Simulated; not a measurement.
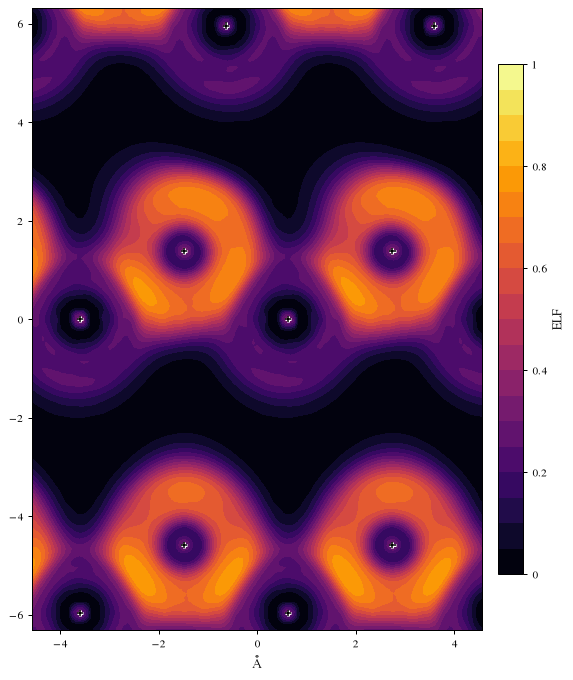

The electron localisation function on a plane through atoms (crosses mark nuclei in the plane).

The calculation used DFT r2SCAN, scalar-relativistic, plane waves, PAW.

Candidates:
A. Ga2AsP, a = 19.30 Å, b = 3.93 Å, c = 6.81 Å, α = 90.00°, β = 94.03°, γ = 90.00°. Space group Cm; a cell that goes back to a database of computed crystals (as listed there, or changed since), not necessarily the ambient phase; not relaxed (largest force 0.8 eV/Å).
B. InGaAs2, a = 4.23 Å, b = 4.23 Å, c = 11.99 Å, α = 90.00°, β = 96.07°, γ = 90.00°. Space group Pm; a cell that goes back to a database of computed crystals (as listed there, or changed since), not necessarily the ambient phase; not relaxed (largest force 2.0 eV/Å); computed pressure about −3 GPa in this cell.

**Which candidate gave the map?**

Candidate B: InGaAs2 on the (010) plane of the conventional cell, which holds Ga and As. Ga–As (2.52 Å): the ELF peaks at about 0.75 in the valence shell of As, 1.2 Å from its nucleus, and is about 0.75 at the midpoint.

Timing: of two timed runs behind this (r2SCAN single point; inputs of 8 to 12 atoms), the shorter took 68 s of wall time and the longer 82 s, on 2 threads of Intel Xeon Platinum 8488C (Sapphire Rapids). The hosts were shared, and the program was a development build.
